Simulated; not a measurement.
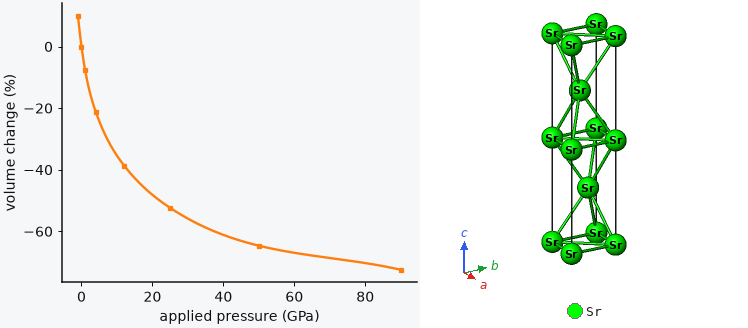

The picture above shows the volume change against applied pressure for Sr, space group P6_3/mmc (No. 194). The conventional cell is drawn beside the plot.

Cell as given: a = 4.263 Å, b = 4.263 Å, c = 13.977 Å, α = 90.00°, β = 90.00°, γ = 120.00°; 4 atoms.

Method: volume, enthalpy and cell of a crystal along a series of hydrostatic pressures at zero temperature, keeping its symmetry; changes are against the given cell; the k mesh follows the cell and the gap; plane waves with PAW datasets, Γ-centred k mesh. Level: PBE, no spin polarisation.

wave cutoff 420 eV; occupations Gaussian; k mesh at zero pressure 12×12×4; smearing width at zero pressure 0.1 eV.

Give the values behind the plot as a table.

| applied pressure (GPa) | volume change (%) |
| --- | --- |
| −1 | 9.96 |
| 0 | 0.00 |
| 1 | −7.51 |
| 4 | −21.10 |
| 12 | −38.61 |
| 25 | −52.37 |
| 50 | −64.65 |
| 90 | −72.46 |

Caveats: far from the equilibrium volume.

Run times: 8 timed runs behind this (inputs of 4 atoms) took 42 to 92 s of wall time each (median 61 s), on one thread of AMD EPYC 7R43 (Zen 3) or Arm Neoverse V1. Among them: PBE cell relaxation, 66 s. The hosts were shared, and the program was a development build.
